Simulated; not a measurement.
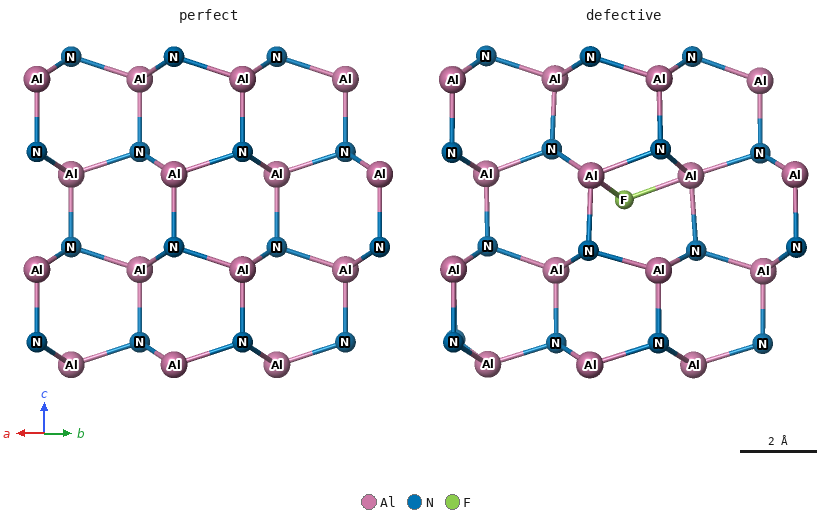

Left: perfect AlN. Right: the same region with one point defect, after relaxing the atoms in a supercell of 48 sites. Style: ball-and-stick. Shown: the atoms within 6.0 Å of one point, in a slice 3.4 Å thick across the line of sight, along [110].

The calculation used DFT PBE, scalar-relativistic, plane waves, PAW. Set-up: plane-wave cutoff 420 eV; k-point mesh 1 × 1 × 1; occupations gaussian; smearing width 0.01 eV; no spin polarisation. The cell is small and the k-mesh coarse, so the numbers are rough. A uniform background neutralises the charged cell. The axes drawn are those of the host's conventional cell.

Question: Which defect is it?

Answer: An extra fluorine atom is put between the host's atoms (an interstitial).

The charge state of the cell is −1.

Question: How does the lattice respond?

Answer: The F atom starts with 3 N at 2.00 Å, 6 Al at 2.09 to 2.32 Å around its place and ends with 3 Al at 1.87 Å. Of the host's atoms, a nitrogen atom moves furthest from its site, by 0.13 Å.

Wall times, where recorded: PBE single point (48 atoms), 1.4 s; PBE relaxation (49 atoms), 7.1 s. They ran on 4 threads of Arm Neoverse V2. The times give a sense of scale, and aren't a controlled comparison. The machines were shared, so the times are rough. The program was a development build.
